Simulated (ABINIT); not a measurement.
System: Ni (space group Im-3m).

How it was computed, with ABINIT 10.8.3: plane-wave DFT, collinear spins; energies at scaled volumes of the given cell, shape and fractions fixed, counted from the fit's minimum, third-order Birch-Murnaghan fit. All runs: collinear spin.

- occupations: Fermi–Dirac
- smearing width: 0.05 eV

Settings that differ: LDA: wave cutoff 1120 eV, k mesh 11×11×11, potentials JTH-PAW-LDA-v2.0; r2SCAN: wave cutoff 1330 eV, k mesh 9×9×9, potentials JTH-PAW-PBE-v2.0; PBEsol: wave cutoff 1120 eV, k mesh 11×11×11, potentials JTH-PAW-PBE-v2.0.

Predict the energy against volume, with one curve for each functional. The cases: LDA; r2SCAN; PBEsol.

The fitted equilibrium volumes, smallest first, are LDA 10.169, PBEsol 10.544, r2SCAN 10.604 Å³/atom. The fitted bulk moduli, smallest first, are r2SCAN 218.2, PBEsol 219.1, LDA 232.9 GPa.

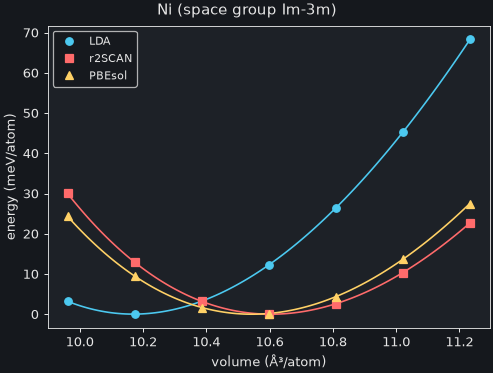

Caveats: coarse k mesh (r2SCAN); pressures at fixed basis lie under the slope of the energies.

Wall time of the runs: r2SCAN equation of state, 4.6 min on 4 MPI ranks of Intel Xeon Platinum 8488C (Sapphire Rapids); LDA equation of state, 6 min on one thread of Arm Neoverse V1; PBEsol equation of state, 6.1 min on one thread of Arm Neoverse V1. This isn't a like-for-like benchmark. The hosts were shared with other jobs.
